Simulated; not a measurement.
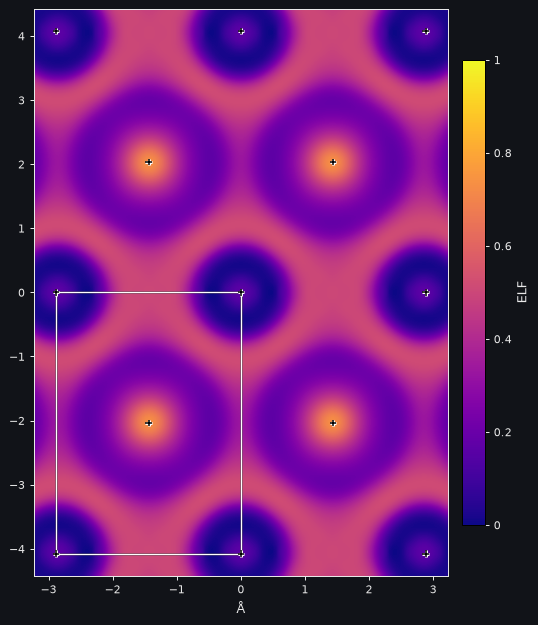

The electron localisation function on a plane through atoms (crosses mark nuclei in the plane).

Computed with DFT PBE, scalar-relativistic, plane waves, PAW.

Candidates:
A. AlNi, a = 2.88 Å, b = 2.88 Å, c = 2.88 Å, α = 90.00°, β = 90.00°, γ = 90.00°. Space group Pm-3m; started from the AlNi prototype; computed pressure about 2 GPa in this cell; the program warned that a starting moment wasn't kept; spin-polarised, but the moments vanished.
B. La₃Tl, a = 5.06 Å, b = 5.06 Å, c = 5.06 Å, α = 90.00°, β = 90.00°, γ = 90.00°. Space group Pm-3m; started from the antiAuCu3 prototype.

### Which system is this?

Candidate A: AlNi on the (011) plane of the conventional cell, which holds Al and Ni. Al–Ni (2.50 Å): the ELF is about 0.40 at the midpoint.

Timing: of two timed runs behind this (inputs of 2 to 4 atoms), the shorter needed 3.1 s of wall time and the longer 4.6 s, on 4 threads of Arm Neoverse V1 or Arm Neoverse V2. For example: PBE single point, 4.6 s. The hosts were shared, and the program was a development build.
